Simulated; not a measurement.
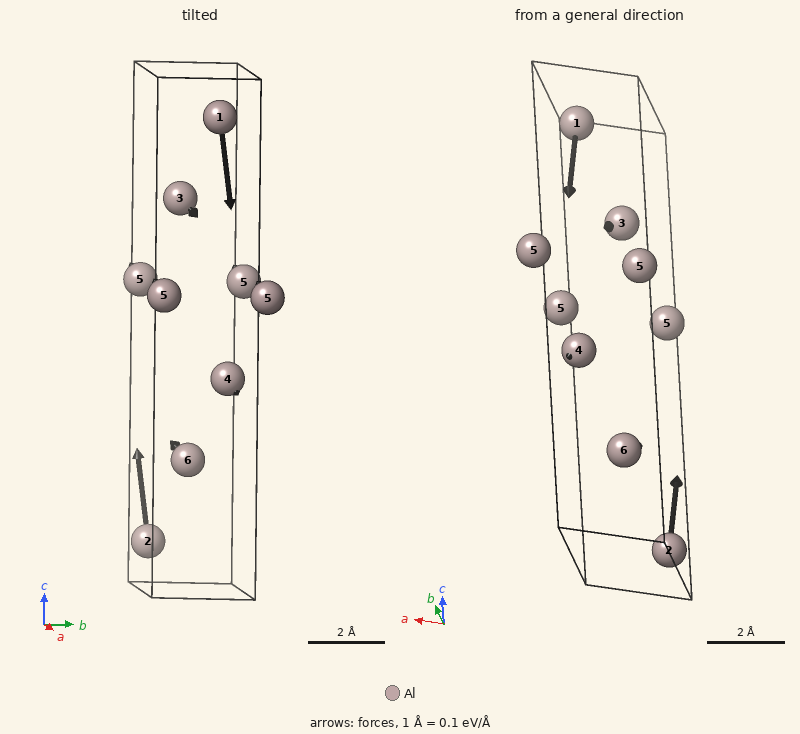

An orthographic spheres-only view of the structure, slightly off an axis and from a general direction. The parallelepiped is the cell (the run's own, in a reduced setting). The arrows are the computed forces on the atoms.

System: Al. Computational set-up: unnamed code, DFT LDA, scalar-relativistic, plane waves, PAW, wavefunction cutoff 420 eV, k-points about 0.13 Å⁻¹ apart, Gaussian smearing of 0.15 eV, no spin polarisation.

Question: Is this an equilibrium geometry?

Answer: No. The atoms still feel forces of up to about 0.21 eV/Å, far above a usual threshold of 0.01 to 0.03 eV/Å.

Question: Find the atom with the largest force.

Answer: Al1 and Al2, about 0.21 eV/Å.

Its origin is a structure as deposited in the Crystallography Open Database. The cell was then strained or its atoms displaced on purpose. It was run through an electronic-structure code as a DFT input.

Run time: the LDA single point behind this (6 atoms in its input) needed 41 s on 2 threads of Intel Xeon Platinum 8259CL (Skylake/Cascade Lake), with a peak memory of 1.1 GiB. The host was shared, so the time is rough. The program was a development build.
